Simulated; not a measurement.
One cell, run at 12 values of the plane-wave cutoff (density cutoff scaled with it).
System: In$_{2}$GaAs$_{3}$ (I-4m2, 6 atoms in the cell).
Method: DFT PBEsol, scalar-relativistic, plane waves, PAW; 12×12×12 k-mesh, Gaussian smearing of 0.1 eV.
ΔE is the free energy less its value at the largest setting, 850 eV.
Dashed lines or grey bands mark the tolerance: 1 meV/atom and 0.1 GPa.
The pressure holds the program's Pulay correction for the finite basis; without it, low cutoffs would be much further off.
Values: 150 eV, 200 eV, 250 eV, 300 eV, 350 eV, 380 eV, 420 eV, 460 eV, 520 eV, 600 eV, 700 eV and 850 eV.

How do the results converge (to 1 meV/atom and 0.1 GPa)?

Answer. The free energy is within 1 meV/atom of the largest setting's value from 460 eV on. It is off by 36000 meV/atom at 150 eV, 77 meV/atom at 300 eV and 1.2 meV/atom at 420 eV (always above it). The pressure is within 0.1 GPa of the largest setting's value from 350 eV on. It is −0.2 GPa at 150 eV, −3.0 GPa at 250 eV, −2.5 GPa at 300 eV and −2.7 GPa at 850 eV. The smaller bases give higher energies, which fall towards the limit as the basis grows.

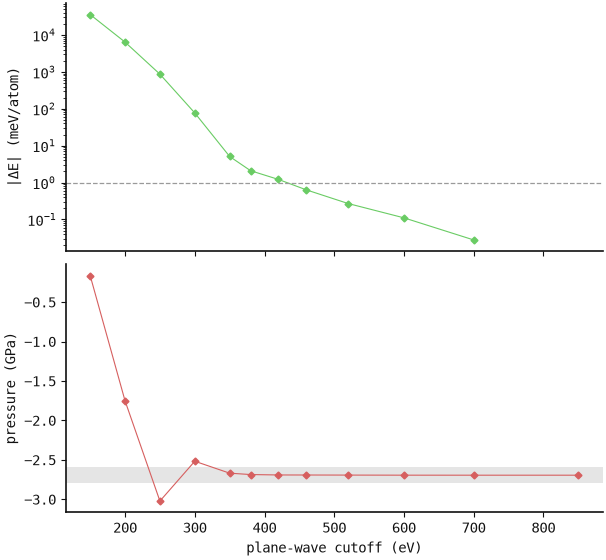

Run times: 12 timed runs behind this (PBEsol single point; inputs of 6 atoms) needed 43 s to 6.4 min of wall time each (median 2.5 min), on one thread of Arm Neoverse V1. Launch command: `dft run input.yaml --threads 1 --pin off --max-ram 2560MiB --backend cpu --events-out ev --progress --plain --runs-dir out`. The hosts were shared with other jobs. The program was a development build.
